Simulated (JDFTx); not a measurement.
## Geometry relaxation of KMgF₃ (part 1 of 2)

The run: geometry relaxation of KMgF₃ (5 atoms in the cell). Method and program: Kohn-Sham DFT of a periodic cell, LDA, PseudoDojo-SR-LDA-0.4.1-standard, no spin polarisation (JDFTx 1.7.0 (patched build)).

The structure derives from an entry of the Crystallography Open Database.

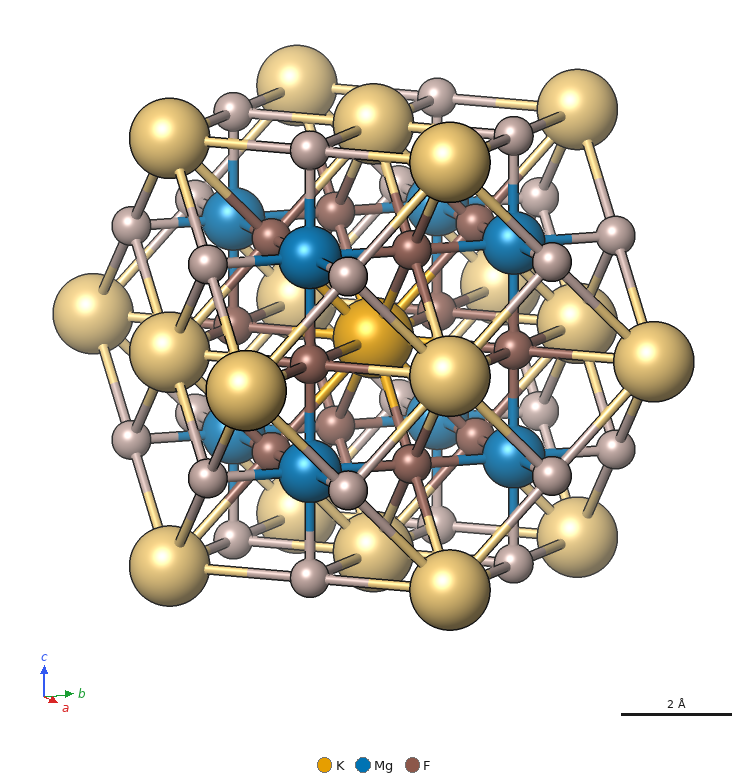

Figure 1. The structure as given in the input (ball-and-stick view of the cell of the calculation, seen slightly off an axis; neighbours outside the cell are drawn fainter). An atom can appear more than once, as a periodic image.

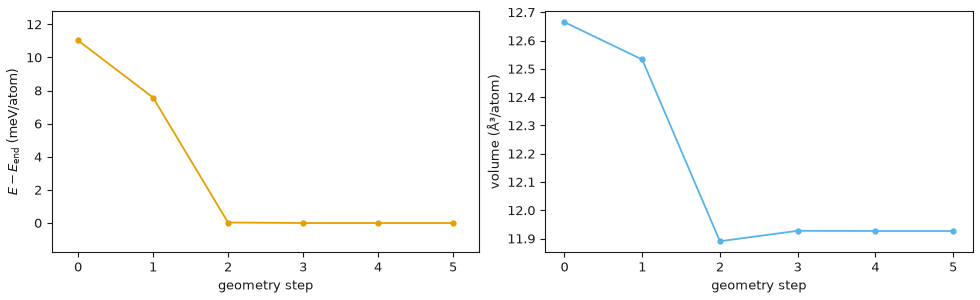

Figure 2. Progress of the relaxation, step by step (steps are counted from 0).

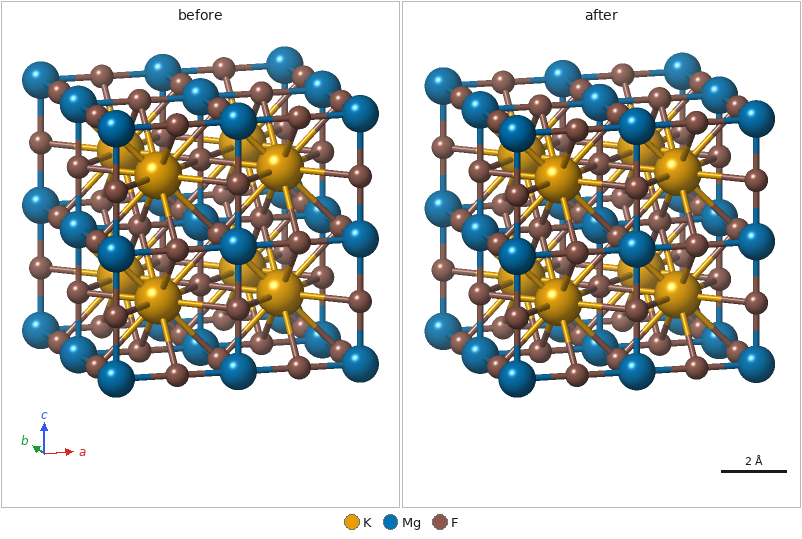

Figure 3. Before (left) and after (right) the relaxation, at one scale (ball-and-stick view of the cell of the calculation, repeated 2 × 2 × 2, seen slightly off an axis). The atoms keep their places relative to the cell (all moves are under 0.005 Å). Cell: a = b = c 3.986 → 3.907 Å (−2.0 %). Volume −5.8 %. Among the contacts that change: K1–F3 2.818 → 2.763 Å, Mg2–F3 1.993 → 1.953 Å. The space group stays Pm-3m (No. 221). The energy falls by 11.0 meV per atom in 5 geometry steps. All forces vanish by symmetry, so only the cell relaxes. (Atoms are counted from 1 in the order of the input.)

The input and output of the run follow.

### The input
```
lattice Cubic 7.5322593601
coords-type Lattice
ion K      0.5000000000     0.5000000000     0.5000000000 1
ion Mg     0.0000000000     0.0000000000     0.0000000000 1
ion F      0.0000000000     0.0000000000     0.5000000000 1
ion F      0.0000000000     0.5000000000     0.0000000000 1
ion F      0.5000000000     0.0000000000     0.0000000000 1

ion-species pseudo/K.upf
ion-species pseudo/Mg.upf
ion-species pseudo/F.upf
elec-cutoff 42 336
elec-ex-corr lda-PW
kpoint-folding 7 7 7
elec-smearing Fermi 0.0018374661
elec-n-bands 27
electronic-SCF nIterations 100 energyDiffThreshold 1e-09
electronic-minimize nIterations 30 energyDiffThreshold 1e-7
forces-output-coords Cartesian
lattice-minimize nIterations 40 energyDiffThreshold 1e-6

dump-name run.$VAR
dump End Ecomponents EigStats BandEigs Kpoints Forces Stress
```

Launched with:
```bash
jdftx -c 1 -i KMgF3.in -o KMgF3.out
```

### The program's output
```
*************** JDFTx 1.7.0 (patched build) ***************

Input parsed successfully to the following command list (including defaults):
[... the input with its defaults ...]

---------- Setting up symmetries ----------

Found 48 point-group symmetries of the bravais lattice
Found 48 space-group symmetries with basis
Applied RMS atom displacement 0 bohrs to make symmetries exact.

---------- Initializing the Grid ----------
R =
[      7.53226            0            0  ]
[            0      7.53226            0  ]
[            0            0      7.53226  ]
unit cell volume = 427.342
G =
[    0.83417          0          0  ]
[          0    0.83417          0  ]
[          0          0    0.83417  ]
Minimum fftbox size, Smin = [  64  64  64  ]
Chosen fftbox size, S = [  64  64  64  ]

---------- Initializing tighter grid for wavefunction operations ----------
R =
[      7.53226            0            0  ]
[            0      7.53226            0  ]
[            0            0      7.53226  ]
unit cell volume = 427.342
G =
[    0.83417          0          0  ]
[          0    0.83417          0  ]
[          0          0    0.83417  ]
Minimum fftbox size, Smin = [  44  44  44  ]
Chosen fftbox size, S = [  48  48  48  ]

---------- Exchange Correlation functional ----------
Initalized Slater LDA exchange.
Initalized Perdew-Wang LDA correlation.

---------- Setting up pseudopotentials ----------
Width of ionic core gaussian charges (only for fluid interactions / plotting) set to 0

Reading pseudopotential file 'pseudo/K.upf':
  'K' pseudopotential, 'SLA  PW   NOGX NOGC' functional
  Generated using ONCVPSP code by D. R. Hamann
  9 valence electrons, 3 orbitals, 6 projectors, 1001 radial grid points, with lMax = 2
    3S    l: 0   occupation:  2.0   eigenvalue: -1.292907
    3P    l: 1   occupation:  6.0   eigenvalue: -0.692317
    4S    l: 0   occupation:  1.0   eigenvalue: -0.089219
  WARNING: large normalization error in atomic orbital 2s (integral: 0.983987).
  Core radius for overlap checks: 1.56 bohrs.

Reading pseudopotential file 'pseudo/Mg.upf':
  'Mg' pseudopotential, 'SLA  PW   NOGX NOGC' functional
  Generated using ONCVPSP code by D. R. Hamann
  10 valence electrons, 3 orbitals, 4 projectors, 1001 radial grid points, with lMax = 1
    2S    l: 0   occupation:  2.0   eigenvalue: -2.914109
    2P    l: 1   occupation:  6.0   eigenvalue: -1.717148
    3S    l: 0   occupation:  2.0   eigenvalue: -0.175731
  Core radius for overlap checks: 1.50 bohrs.

Reading pseudopotential file 'pseudo/F.upf':
  'F' pseudopotential, 'SLA  PW   NOGX NOGC' functional
  Generated using ONCVPSP code by D. R. Hamann
  7 valence electrons, 2 orbitals, 5 projectors, 824 radial grid points, with lMax = 2
    2S    l: 0   occupation:  2.0   eigenvalue: -1.089583
    2P    l: 1   occupation:  5.0   eigenvalue: -0.415093
  Core radius for overlap checks: 1.56 bohrs.

Initialized 3 species with 5 total atoms.

Folded 1 k-points by 7x7x7 to 343 k-points.

---------- Setting up k-points, bands, fillings ----------
Reduced to 20 k-points under symmetry.
Computing the number of bands and number of electrons
Calculating initial fillings.
nElectrons:  40.000000   nBands: 27   nStates: 20

----- Setting up reduced wavefunction bases (one per k-point) -----
average nbasis = 5556.854 , ideal nbasis = 5555.763

---------- Setting up ewald sum ----------
Optimum gaussian width for ewald sums = 2.297949 bohr.
Real space sum over 729 unit cells with max indices [  4  4  4  ]
Reciprocal space sum over 2197 terms with max indices [  6  6  6  ]

---------- Allocating electronic variables ----------
Initializing wave functions:  linear combination of atomic orbitals
Note: number of bands (27) exceeds available atomic orbitals (22)
K pseudo-atom occupations:   s ( 2 1 )  p ( 6 )
Mg pseudo-atom occupations:   s ( 2 2 )  p ( 6 )
F pseudo-atom occupations:   s ( 2 )  p ( 5 )
	FillingsUpdate:  mu: +0.338037131  nElectrons: 40.000000
LCAOMinimize: Iter:   0  F: -159.8644019125584919  |grad|_K:  4.934e-03  alpha:  1.000e+00
	FillingsUpdate:  mu: +0.236090133  nElectrons: 40.000000
LCAOMinimize: Iter:   1  F: -159.9863730031683531  |grad|_K:  5.779e-04  alpha:  5.352e-01  linmin: -2.591e-01  cgtest:  8.262e-01
LCAOMinimize: Encountered beta<0, resetting CG.
[... 6 lines of inner loops ...]
LCAOMinimize: Iter:   4  F: -159.9877376514481853  |grad|_K:  9.798e-07  alpha:  5.561e-01  linmin:  1.540e-04  cgtest: -4.983e-04
	FillingsUpdate:  mu: +0.223846616  nElectrons: 40.000000
LCAOMinimize: Iter:   5  F: -159.9877376574310119  |grad|_K:  8.307e-08  alpha:  8.550e-01  linmin:  4.029e-05  cgtest:  2.120e-04
LCAOMinimize: Converged (|Delta F|<1.000000e-06 for 2 iters).

--------- Lattice Minimization ---------

-------- Electronic minimization -----------
Will mix electronic density at each iteration.
	FillingsUpdate:  mu: +0.223846616  nElectrons: 40.000000
	FillingsUpdate:  mu: +0.217205532  nElectrons: 40.000000
SCF: Cycle:  0   F: -160.040376865827739   dF: -5.264e-02   |Residual|: 3.984e-01   |deigs|: 1.287e-01
	FillingsUpdate:  mu: +0.138667676  nElectrons: 40.000000
SCF: Cycle:  1   F: -160.156629532033179   dF: -1.163e-01   |Residual|: 3.180e-02   |deigs|: 5.247e-02
	FillingsUpdate:  mu: +0.142475143  nElectrons: 40.000000
SCF: Cycle:  2   F: -160.157403581378446   dF: -7.740e-04   |Residual|: 1.700e-02   |deigs|: 7.094e-03
	FillingsUpdate:  mu: +0.145558477  nElectrons: 40.000000
SCF: Cycle:  3   F: -160.157554811200441   dF: -1.512e-04   |Residual|: 8.021e-03   |deigs|: 5.838e-03
	FillingsUpdate:  mu: +0.144212121  nElectrons: 40.000000
SCF: Cycle:  4   F: -160.157609399953259   dF: -5.459e-05   |Residual|: 1.793e-03   |deigs|: 2.323e-03
	FillingsUpdate:  mu: +0.144324510  nElectrons: 40.000000
SCF: Cycle:  5   F: -160.157612662863329   dF: -3.263e-06   |Residual|: 8.853e-04   |deigs|: 8.007e-04
	FillingsUpdate:  mu: +0.144465874  nElectrons: 40.000000
SCF: Cycle:  6   F: -160.157614169587731   dF: -1.507e-06   |Residual|: 3.610e-04   |deigs|: 4.216e-04
	FillingsUpdate:  mu: +0.144566572  nElectrons: 40.000000
SCF: Cycle:  7   F: -160.157614696699170   dF: -5.271e-07   |Residual|: 9.846e-05   |deigs|: 3.360e-04
	FillingsUpdate:  mu: +0.144545888  nElectrons: 40.000000
SCF: Cycle:  8   F: -160.157614882939299   dF: -1.862e-07   |Residual|: 5.599e-05   |deigs|: 2.467e-04
	FillingsUpdate:  mu: +0.144548877  nElectrons: 40.000000
SCF: Cycle:  9   F: -160.157614965610350   dF: -8.267e-08   |Residual|: 5.094e-05   |deigs|: 1.829e-04
	FillingsUpdate:  mu: +0.144555750  nElectrons: 40.000000
SCF: Cycle: 10   F: -160.157615002761645   dF: -3.715e-08   |Residual|: 3.225e-05   |deigs|: 1.568e-04
	FillingsUpdate:  mu: +0.144561210  nElectrons: 40.000000
SCF: Cycle: 11   F: -160.157615020225592   dF: -1.746e-08   |Residual|: 9.539e-06   |deigs|: 1.698e-04
	FillingsUpdate:  mu: +0.144567459  nElectrons: 40.000000
SCF: Cycle: 12   F: -160.157615025810799   dF: -5.585e-09   |Residual|: 2.258e-05   |deigs|: 1.399e-04
	FillingsUpdate:  mu: +0.144562629  nElectrons: 40.000000
SCF: Cycle: 13   F: -160.157615029524777   dF: -3.714e-09   |Residual|: 4.004e-06   |deigs|: 2.966e-04
	FillingsUpdate:  mu: +0.144562223  nElectrons: 40.000000
SCF: Cycle: 14   F: -160.157615030430719   dF: -9.059e-10   |Residual|: 7.811e-06   |deigs|: 1.433e-04
	FillingsUpdate:  mu: +0.144563683  nElectrons: 40.000000
SCF: Cycle: 15   F: -160.157615030963314   dF: -5.326e-10   |Residual|: 3.655e-06   |deigs|: 1.605e-04
SCF: Converged (|Delta E|<1.000000e-09 for 2 iters).

Setting wave functions to eigenvectors of Hamiltonian
# Lattice vectors:
R =
[      7.53226            0            0  ]
[            0      7.53226            0  ]
[            0            0      7.53226  ]
unit cell volume = 427.342

# Strain tensor in Cartesian coordinates:
[            0            0            0  ]
[            0            0            0  ]
[            0            0            0  ]

# Stress tensor in Cartesian coordinates [Eh/a0^3]:
[  0.000154326            0            0  ]
[            0  0.000154326            0  ]
[            0            0  0.000154326  ]

# Ionic positions in lattice coordinates:
ion K   0.500000000000000   0.500000000000000   0.500000000000000 1
ion Mg   0.000000000000000   0.000000000000000   0.000000000000000 1
ion F   0.000000000000000   0.000000000000000   0.500000000000000 1
ion F   0.000000000000000   0.500000000000000   0.000000000000000 1
ion F   0.500000000000000   0.000000000000000   0.000000000000000 1

# Forces in Cartesian coordinates:
force K  -0.000000000000000   0.000000000000000   0.000000000000000 1
force Mg   0.000000000000000   0.000000000000000   0.000000000000000 1
force F  -0.000000000000000   0.000000000000000  -0.000000000000000 1
force F  -0.000000000000000  -0.000000000000000   0.000000000000000 1
force F   0.000000000000000  -0.000000000000000  -0.000000000000000 1

# Energy components:
   Eewald =     -100.0183353436229794
       EH =       48.9282063660339688
     Eloc =     -152.6067811580705893
      Enl =      -22.1088006531892027
      Exc =      -30.2911532919884863
 Exc_core =        3.1355873449362535
       KE =       92.8036617049377099
-------------------------------------
     Etot =     -160.1576150309633135
       TS =        0.0000000000000016
-------------------------------------
        F =     -160.1576150309633135

LatticeMinimize: Iter:   0  F: -160.157615030963314  |grad|_K:  1.517e-02

#--- Lowdin population analysis ---
# oxidation-state K +0.796
# oxidation-state Mg +1.647
# oxidation-state F -0.749 -0.749 -0.749

-------- Electronic minimization -----------
Will mix electronic density at each iteration.
	FillingsUpdate:  mu: +0.144563683  nElectrons: 40.000000
	FillingsUpdate:  mu: +0.145302974  nElectrons: 40.000000
SCF: Cycle:  0   F: -160.157834508167866   dF: -1.217e-05   |Residual|: 2.526e-03   |deigs|: 2.375e-04
	FillingsUpdate:  mu: +0.145791904  nElectrons: 40.000000
SCF: Cycle:  1   F: -160.157838760442701   dF: -4.252e-06   |Residual|: 2.503e-04   |deigs|: 3.283e-04
	FillingsUpdate:  mu: +0.145794670  nElectrons: 40.000000
SCF: Cycle:  2   F: -160.157838846222035   dF: -8.578e-08   |Residual|: 7.714e-05   |deigs|: 7.693e-05
	FillingsUpdate:  mu: +0.145786881  nElectrons: 40.000000
SCF: Cycle:  3   F: -160.157838856225339   dF: -1.000e-08   |Residual|: 5.673e-05   |deigs|: 5.031e-05
	FillingsUpdate:  mu: +0.145772347  nElectrons: 40.000000
SCF: Cycle:  4   F: -160.157838859614571   dF: -3.389e-09   |Residual|: 1.201e-05   |deigs|: 5.008e-05
	FillingsUpdate:  mu: +0.145773420  nElectrons: 40.000000
SCF: Cycle:  5   F: -160.157838860201593   dF: -5.870e-10   |Residual|: 6.192e-06   |deigs|: 4.606e-05
	FillingsUpdate:  mu: +0.145773389  nElectrons: 40.000000
SCF: Cycle:  6   F: -160.157838860342025   dF: -1.404e-10   |Residual|: 3.647e-06   |deigs|: 4.884e-05
SCF: Converged (|Delta E|<1.000000e-09 for 2 iters).

Setting wave functions to eigenvectors of Hamiltonian
LatticeMinimize: 	Wolfe criterion not satisfied: alpha: 1  (E-E0)/|gdotd0|: -0.973237  gdotd/gdotd0: 0.944911 (taking cubic step)

-------- Electronic minimization -----------
Will mix electronic density at each iteration.
	FillingsUpdate:  mu: +0.145773389  nElectrons: 40.000000
	FillingsUpdate:  mu: +0.147265342  nElectrons: 40.000000
SCF: Cycle:  0   F: -160.158232140719491   dF: -4.991e-05   |Residual|: 5.032e-03   |deigs|: 3.865e-04
	FillingsUpdate:  mu: +0.148233998  nElectrons: 40.000000
SCF: Cycle:  1   F: -160.158248626213549   dF: -1.649e-05   |Residual|: 4.906e-04   |deigs|: 6.285e-04
	FillingsUpdate:  mu: +0.148248285  nElectrons: 40.000000
SCF: Cycle:  2   F: -160.158248957952509   dF: -3.317e-07   |Residual|: 1.522e-04   |deigs|: 8.209e-05
	FillingsUpdate:  mu: +0.148234907  nElectrons: 40.000000
SCF: Cycle:  3   F: -160.158248998745336   dF: -4.079e-08   |Residual|: 1.188e-04   |deigs|: 4.808e-05
	FillingsUpdate:  mu: +0.148204311  nElectrons: 40.000000
SCF: Cycle:  4   F: -160.158249013423926   dF: -1.468e-08   |Residual|: 2.528e-05   |deigs|: 4.802e-05
	FillingsUpdate:  mu: +0.148207334  nElectrons: 40.000000
SCF: Cycle:  5   F: -160.158249016019710   dF: -2.596e-09   |Residual|: 1.315e-05   |deigs|: 3.811e-05
	FillingsUpdate:  mu: +0.148206343  nElectrons: 40.000000
SCF: Cycle:  6   F: -160.158249016689354   dF: -6.696e-10   |Residual|: 5.720e-06   |deigs|: 3.513e-05
	FillingsUpdate:  mu: +0.148204445  nElectrons: 40.000000
SCF: Cycle:  7   F: -160.158249016907064   dF: -2.177e-10   |Residual|: 1.154e-06   |deigs|: 3.618e-05
SCF: Converged (|Delta E|<1.000000e-09 for 2 iters).

Setting wave functions to eigenvectors of Hamiltonian
# Lattice vectors:
R =
[      7.50601            0            0  ]
[            0      7.50601            0  ]
[            0            0      7.50601  ]
unit cell volume = 422.89

# Strain tensor in Cartesian coordinates:
[  -0.00348456            0            0  ]
[            0  -0.00348456            0  ]
[            0            0  -0.00348456  ]

# Stress tensor in Cartesian coordinates [Eh/a0^3]:
[  0.000130278            0            0  ]
[            0  0.000130278            0  ]
[            0            0  0.000130278  ]

# Ionic positions in lattice coordinates:
ion K   0.500000000000000   0.500000000000000   0.500000000000000 1
ion Mg   0.000000000000000  -0.000000000000000   0.000000000000000 1
ion F  -0.000000000000000   0.000000000000000   0.500000000000000 1
ion F  -0.000000000000000   0.500000000000000  -0.000000000000000 1
ion F   0.500000000000000   0.000000000000000   0.000000000000000 1

# Forces in Cartesian coordinates:
force K   0.000000000000000   0.000000000000000   0.000000000000000 1
force Mg  -0.000000000000000  -0.000000000000000  -0.000000000000000 1
force F   0.000000000000000  -0.000000000000000   0.000000000000000 1
force F  -0.000000000000000   0.000000000000000   0.000000000000000 1
force F   0.000000000000000   0.000000000000000  -0.000000000000000 1

# Energy components:
   Eewald =     -100.3680738104558543
       EH =       48.7356356340980312
     Eloc =     -152.0805409848154284
      Enl =      -22.1157512595882615
      Exc =      -30.3006359002343366
 Exc_core =        3.1355873516873252
       KE =       92.8355299524014441
-------------------------------------
     Etot =     -160.1582490169070638
       TS =        0.0000000000000016
-------------------------------------
        F =     -160.1582490169070638

LatticeMinimize: Iter:   1  F: -160.158249016907064  |grad|_K:  1.267e-02  alpha:  3.000e+00  linmin: -1.000e+00

#--- Lowdin population analysis ---
# oxidation-state K +0.796
# oxidation-state Mg +1.647
# oxidation-state F -0.749 -0.749 -0.749
```
